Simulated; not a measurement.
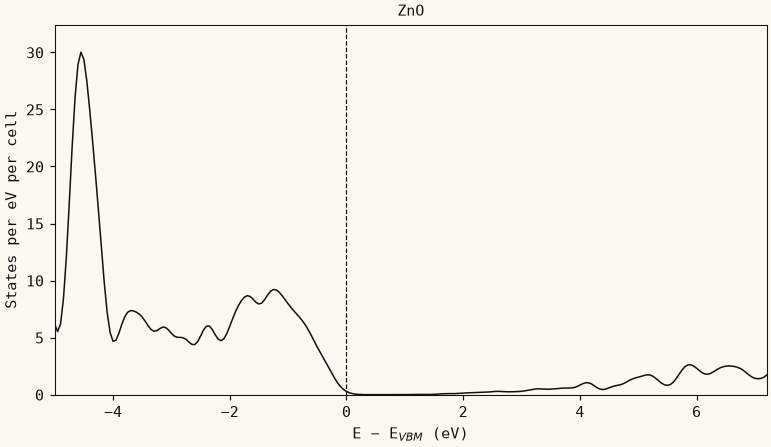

Density of states. Energies are counted from the top of the valence band. The curve is built from the levels of the k mesh with Gaussians 0.3 eV wide, which also blur the band edges.

Input of the run:

```
crystal:
  lattice:
    - [5.5131257219, 0.0, 0.0]
    - [0.0, 5.5131257219, 0.0]
    - [0.0, 0.0, 3.2487918667]
  atoms:
    - { symbol: Zn, position: [0.1817941389, 0.1817941389, 0.5] }
    - { symbol: Zn, position: [0.8182058611, 0.8182058611, 0.5] }
    - { symbol: Zn, position: [0.6817941389, 0.3182058611, 0.0] }
    - { symbol: Zn, position: [0.3182058611, 0.6817941389, 0.0] }
    - { symbol: O, position: [0.8174782389, 0.1825217611, 0.5] }
    - { symbol: O, position: [0.1825217611, 0.8174782389, 0.5] }
    - { symbol: O, position: [0.6825217611, 0.6825217611, 0.0] }
    - { symbol: O, position: [0.3174782389, 0.3174782389, 0.0] }
kpoints:
  mp_grid: { grid: [6, 6, 8] }
  band_path:
    path:
      - [0.0, 0.0, 0.0]
      - [0.0, 0.5, 0.0]
      - [0.5, 0.5, 0.0]
      - [0.0, 0.0, 0.5]
      - [0.0, 0.5, 0.5]
      - [0.5, 0.5, 0.5]
    npoints: 1
hamiltonian:
  xc: r2scan
scf:
  occupations: { method: fixed }
  n_extra_bands: 6
output:
  forces: true
  stress: true
  eigenvalues: true
```

Launched with:
```bash
dft run input.yaml --threads 4 --pin off --max-ram 6451MiB --backend cpu --events-out ev --progress --plain --runs-dir out
```

> Is there a gap at the Fermi level, and how wide?

There is a gap; over the k points computed it is 1.21 eV (direct among those points).

> Where is the tallest peak of the filled states in the window?

Within the window shown, the tallest peak of the filled states lies 4.5 eV under the valence-band top, at about 30 states per eV and cell.

Run time: the r2SCAN single point behind this (8 atoms in its input) took 5.3 s of wall time on 4 threads of Intel Xeon 6975P-C (Granite Rapids). The host was shared with other jobs. The program was a development build.
